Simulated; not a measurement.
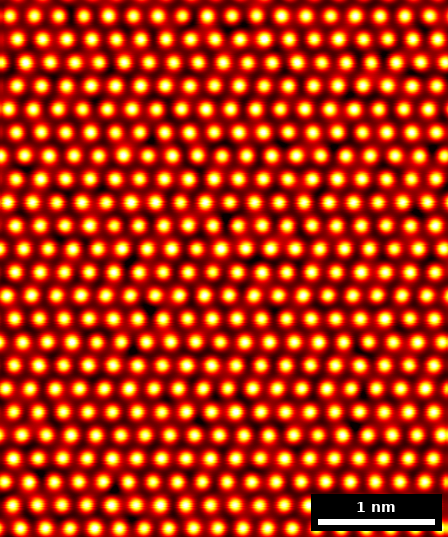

Z-contrast image of Co (P6_3/mmc, No. 194) along [100]. Simulated incoherent Z contrast: every atom adds Z^1.6 spread by a probe of 0.97 Å full width; channelling and multiple scattering are left out. The probe carries 25 % of its weight in a tail 2.5 times as wide. The display is stretched by a gamma of 0.8; percentages refer to the linear signal. A slight drift and the speckle of an amorphous layer were added. Atomic positions: the geometry relaxed with the program, DFT r2SCAN, scalar-relativistic, plane waves, PAW.

### What can be read from this image?

The columns repeat on a rectangular net of 2.14 × 8.08 Å (plane group p2mg). All columns are alike (Co). The shortest distance between visible columns is 2.14 Å in projection. Along the beam the structure repeats every 2.47 Å (by the cell; the image doesn't show it).

Timing: the r2SCAN cell relaxation behind this (4 atoms in its input) took 6.3 min of wall time on one thread (processor not recorded). The program was a development build.
